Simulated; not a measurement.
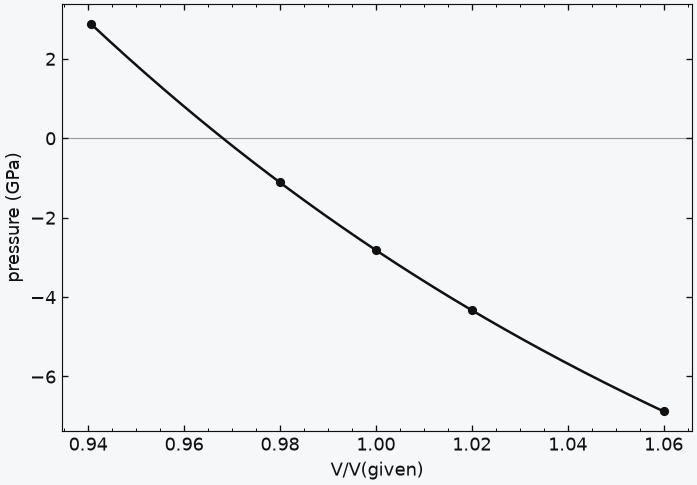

Plotted: pressure against V/V(given) for Al, space group Fm-3m (No. 225).

Cell as given: a = 2.856 Å, b = 2.856 Å, c = 2.856 Å, α = 60.00°, β = 60.00°, γ = 60.00°; 1 atom.

Computed with an electronic-structure code: periodic Kohn-Sham DFT of a crystal at fixed atoms, scaled to the stated factor times the given cell; pressure positive in compression. Level: r2SCAN.

```
           setting              value
            method  all-electron LAPW
        relativity             scalar
            k mesh           15×15×15
       occupations        Fermi–Dirac
    smearing width            0.03 eV
basis error target    0.25 (meV/atom)
           nucleus           Gaussian
```

V(given) is 16.47 Å³/atom.

Give the values behind the plot as a table.

```json
{"V/V(given)": "0.941", "pressure (GPa)": "2.886"}
{"V/V(given)": "0.980", "pressure (GPa)": "-1.116"}
{"V/V(given)": "1.000", "pressure (GPa)": "-2.819"}
{"V/V(given)": "1.020", "pressure (GPa)": "-4.332"}
{"V/V(given)": "1.060", "pressure (GPa)": "-6.878"}
```

Timing: 5 timed runs behind this needed 12 to 15 s of wall time each (median 13 s), on one thread (processor not recorded). Launch command: `dft run input.yaml --threads 1 --pin off --max-ram 2048MiB --backend cpu --events-out ev --progress --plain --runs-dir out`. The program was a development build.
